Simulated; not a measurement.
InTe

Input file:

```
crystal:
  lattice:
    - [0.0, 3.08, 3.08]
    - [3.08, 0.0, 3.08]
    - [3.08, 3.08, 0.0]
  atoms:
    - { symbol: In, position: [0.0, 0.0, 0.0] }
    - { symbol: Te, position: [0.5, 0.5, 0.5] }
basis:
  ecutwfc: 420
kpoints:
  mp_grid: { grid: [12, 12, 12] }
hamiltonian:
  xc: pbe
scf:
  occupations: { method: gaussian, width: 0.1 }
output:
  forces: true
  stress: true
  eigenvalues: true
  populations: true
  write_density: true
  write_potential: true
  elf: true
  volumetric_format: npy
```

Run with:

```sh
dft run input.yaml --threads 1 --pin off --max-ram 2560MiB --backend cpu --events-out ev --progress --plain --runs-dir out
```

Below, planes, directions and counts refer to the conventional cell (a = 6.16 Å, b = 6.16 Å, c = 6.16 Å, α = 90.00°, β = 90.00°, γ = 90.00°).

Space group Fm-3m; computed pressure about 3 GPa in this cell; computed without spin polarisation.

Computed with an electronic-structure code, DFT PBE, scalar-relativistic, plane waves, PAW.

In a PAW calculation such maps are meaningful between the atoms, not at the nuclei.

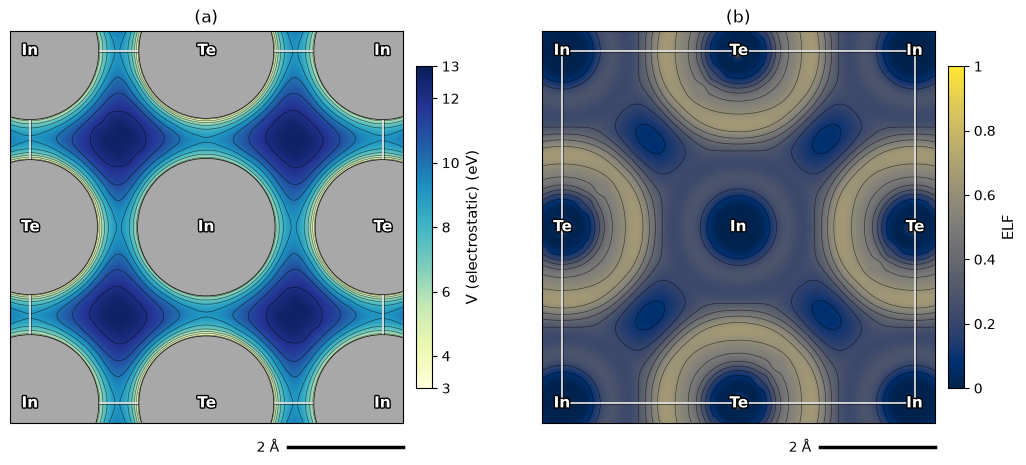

Figure 1. (a) electrostatic potential (local pseudopotential plus Hartree) felt by an electron; (b) electron localisation function on the (010) plane of the conventional cell. Grey discs cover the atomic cores in the potential map.

### Read the bonding off the picture.

Atoms in the plane: In and Te. In–Te (3.08 Å): the ELF peaks at about 0.65 in the valence shell of Te, 1.3 Å from its nucleus, and drops to about 0.25 between the two atoms. Outside the cores the potential energy rises away from the atoms and is highest about 2.0 Å from the nearest atoms; its zero is arbitrary.

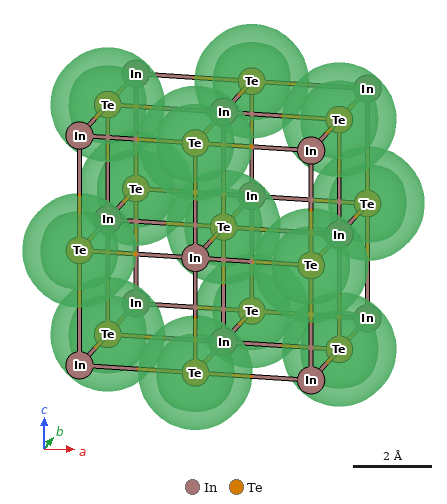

Figure 2. Isosurface of the ELF at 0.55 (green), seen slightly off an axis. Only the valence region is drawn (cores and ρ < 0.01 e/Å³ removed). Sticks mark near contacts.

### What do the ELF domains correspond to?

The surface consists of four regions wrapped around Te (the valence shell of each), counted in one cell of 8 atoms. Any copies at cell faces, edges or corners count once.

### Does the calculation give a band gap?

It has no gap at the Fermi level in this calculation.

Cost: the PBE single point behind this (2 atoms in its input) needed 6.2 s on one thread (processor not recorded). The program was a development build.
